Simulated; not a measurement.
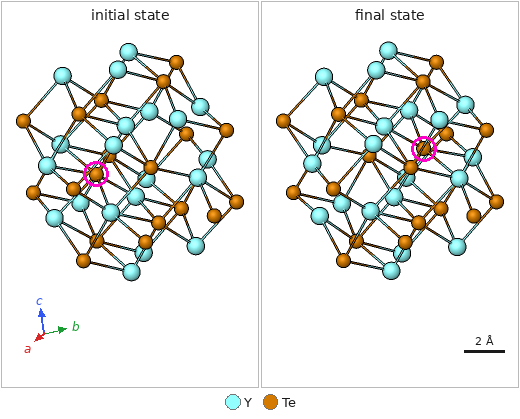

The two relaxed end points of a path for a defect cell of composition Y8Te7 with a Te vacancy (15 atoms in the cell). Style: ball-and-stick. Shown: the atoms within 6.1 Å of the middle of the path, slightly off an axis. The moving atom is ringed, with any periodic copies. Bonds to atoms that aren't drawn are left out.

The calculation used DFT, PAW plane waves, PBE.

Input
```yaml
crystal:
  lattice:
    - [0.0, 6.05325, 6.05325]
    - [6.05325, 0.0, 6.05325]
    - [6.05325, 6.05325, 0.0]
  atoms:
    - { symbol: "Y", position: [0.00232005, 0.00480647, -0.00070916] }
    - { symbol: Te, position: [0.25300351, 0.25030442, 0.24818282] }
    - { symbol: "Y", position: [-0.0019244, -0.00036295, 0.50260619] }
    - { symbol: "Y", position: [0.0003785, 0.50644125, -0.00905012] }
    - { symbol: Te, position: [0.2520738, 0.7496736, 0.25002919] }
    - { symbol: "Y", position: [-0.00047418, 0.50189324, 0.50072975] }
    - { symbol: Te, position: [0.24765371, 0.75254205, 0.74671143] }
    - { symbol: "Y", position: [0.49806899, 0.00155507, -0.00136162] }
    - { symbol: Te, position: [0.75037459, 0.25182477, 0.24898962] }
    - { symbol: "Y", position: [0.49684606, -0.00069781, 0.49858509] }
    - { symbol: Te, position: [0.75100045, 0.25133079, 0.74556629] }
    - { symbol: "Y", position: [0.50174612, 0.4980868, 0.00150019] }
    - { symbol: Te, position: [0.75068652, 0.75016321, 0.2483501] }
    - { symbol: "Y", position: [0.49900394, 0.49848108, 0.50169552] }
    - { symbol: Te, position: [0.74761026, 0.74874751, 0.74971916] }
kpoints:
  mp_grid: { grid: [2, 2, 2] }
magnetization:
  spin_polarized: false
scf:
  occupations: { method: gaussian, width: 0.1 }
hamiltonian:
  pseudopotentials: { kind: paw }
  xc: pbe
basis:
  ecutwfc: 420
neb:
  images: 3
  relax_end_points: true
  climbing: true
  f_tol: 0.1
  max_iterations: 40
  order_check: false
  final_atoms:
    - { symbol: "Y", position: [0.00232005, 0.00480647, -0.00070916] }
    - { symbol: Te, position: [0.25300351, 0.25030442, 0.24818282] }
    - { symbol: "Y", position: [-0.0019244, -0.00036295, 0.50260619] }
    - { symbol: "Y", position: [0.0003785, 0.50644125, -0.00905012] }
    - { symbol: Te, position: [0.2520738, 0.7496736, 0.25002919] }
    - { symbol: "Y", position: [-0.00047418, 0.50189324, 0.50072975] }
    - { symbol: Te, position: [0.24765371, 0.75254205, 0.74671143] }
    - { symbol: "Y", position: [0.49806899, 0.00155507, -0.00136162] }
    - { symbol: Te, position: [0.75037459, 0.25182477, 0.24898962] }
    - { symbol: "Y", position: [0.49684606, -0.00069781, 0.49858509] }
    - { symbol: Te, position: [0.75100045, 0.25133079, 0.74556629] }
    - { symbol: "Y", position: [0.50174612, 0.4980868, 0.00150019] }
    - { symbol: Te, position: [0.75068652, 0.75016321, 0.2483501] }
    - { symbol: "Y", position: [0.49900394, 0.49848108, 0.50169552] }
    - { symbol: Te, position: [0.24889292, 1.2450142, 0.75686538] }
```

Launched with:
```bash
dft run input.yaml --threads 4 --pin off --max-ram 8192MiB --backend cpu --events-out ev --progress --plain --runs-dir out
```

Predict the minimum-energy path and its barrier.

Answer. The two ends have the same energy, and the highest point, image 2, lies 2.32 eV above the start. It is a vacancy jump: a nearby atom moves into the empty site and leaves its own site empty. A Te atom travels furthest, 3.77 Å from end to end, along [−1 1 0], on a path that bends up to 0.11 Å away from the straight line. At the highest image its nearest neighbour (Y) is 2.73 Å away, against 3.07 Å at the start, and the surrounding atoms stand up to 0.61 Å off the mean of their end positions. The band converged in 16 iterations. The largest component of the band force went from 5.4 to 0.029 eV/Å. The climbing image converged on the top of the path. Its curvatures weren't checked. The force threshold of 0.1 eV/Å is loose, so the barrier is approximate.

Energies of the converged images:

| image | path (Å) | E (eV) |
| --- | --- | --- |
| 0 | 0.00 | 0.000 |
| 1 | 1.40 | 0.768 |
| 2 | 2.80 | 2.322 |
| 3 | 4.21 | 0.760 |
| 4 | 5.62 | 0.000 |

The geometry at the top of the path:

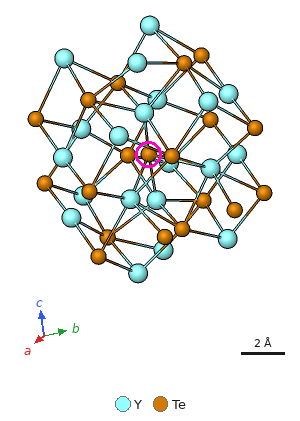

Timing: the run behind this (15 atoms in its input) needed 7.7 min on 4 threads of Arm Neoverse V2, with a peak memory of 2.4 GiB. The host was shared with other jobs. The program was a development build.
